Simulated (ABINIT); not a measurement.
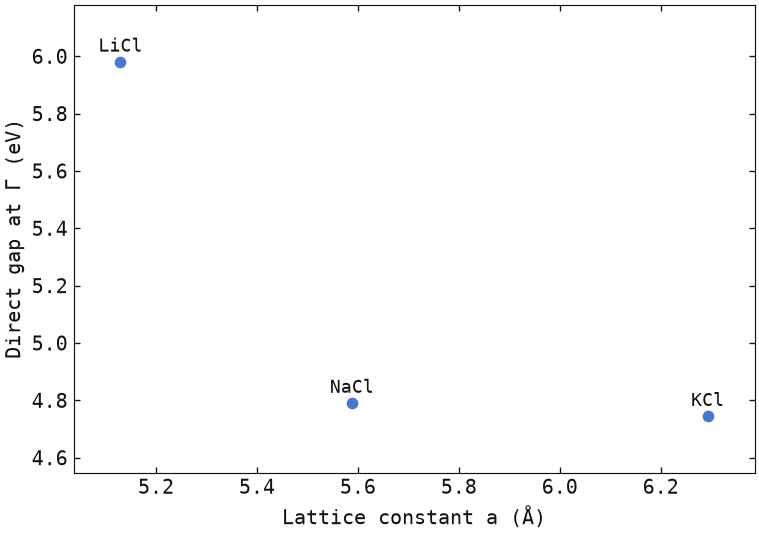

Direct gap at Γ, for three rocksalt crystals against the lattice constant, each in its database cell. All by ABINIT with LDA, without spin-orbit coupling, no moments; potentials: JTH PAW LDA v2.0 (LiCl and NaCl); PseudoDojo NC SR LDA v0.4.1 standard (KCl).

### How does the value at Γ change from Li to K?

LiCl 5.98, NaCl 4.79 and KCl 4.74 eV: it falls by 1.24 eV overall, and NaCl and KCl lie too close to rank.

```
compound  a (Å)    k mesh  Γ (eV)
    LiCl  5.130  12×12×12    5.98
    NaCl  5.588  10×10×10    4.79
     KCl  6.293     5×5×5    4.74
```

LDA, GGA and most meta-GGA functionals understate gaps. NaCl: the cell is a database's computed one. The cells aren't all at rest for this functional, so they lie at different pressures.

Run times: 3 timed runs behind this (LDA single point; inputs of 2 atoms) took 13 to 68 s of wall time each, on one thread of Arm Neoverse V2. Launch command: `abinit run.abi > log 2>&1`. The hosts were shared, so the times are rough.
